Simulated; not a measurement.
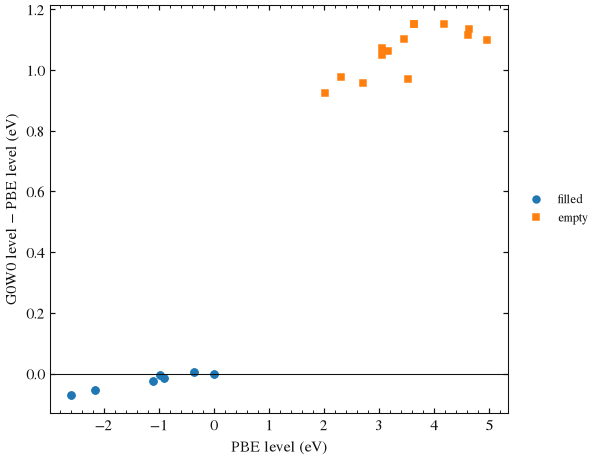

Change of each level from PBE to G0W0 against its PBE energy, both sets counted from their own valence top.

System: zincblende BeTe, space group F-43m, 2 atoms in the primitive cell, relaxed with r2SCAN; cubic a = 5.657 Å. Starting point: PBE, built-in PAW set, no spin polarisation, no spin-orbit coupling, 6×6×6 k mesh, 420 eV cutoff, fixed occupations. Many-body step: G0W0 with empty bands 616, screening cutoff 300 eV and frequency treatment contour deformation.

> By how much does the gap open?

Over the k points that were corrected, the smallest gap goes from 2.02 eV in PBE (Γ to X) to 2.94 eV in G0W0 (Γ to X), a change of +0.92 eV (+46 %).

> Is the correction a rigid shift of the empty levels?

Counted from the valence top, the lowest empty level moves by +1.15 eV at Γ, +1.05 eV at L and +0.92 eV at X; over the 7 points that were corrected the shifts run from +0.92 to +1.15 eV: a spread of 0.23 eV on a mean of 1.05 eV, so one scissor shift describes this level only roughly.

> What are the quasiparticle weights at the band edges?

The quasiparticle weight (renormalisation factor) lies between 0.76 and 0.80 for the top filled and first empty levels.

| k point | PBE direct gap (eV) | G0W0 direct gap (eV) |
| --- | --- | --- |
| Γ | 3.64 | 4.79 |
| L | 4.16 | 5.23 |
| X | 4.61 | 5.61 |

Spin-orbit coupling is left out, which matters for Te. The k mesh is thin for GW. Bands, cutoffs and mesh are finite, so these values aren't at the basis limit.

Timing: the run behind this (2 atoms in its input) took 21 s (wall time) on one NVIDIA H100 GPU, with 2 threads of AMD EPYC 7R13 (Zen 3). The host was shared with other jobs. The program was a development build.
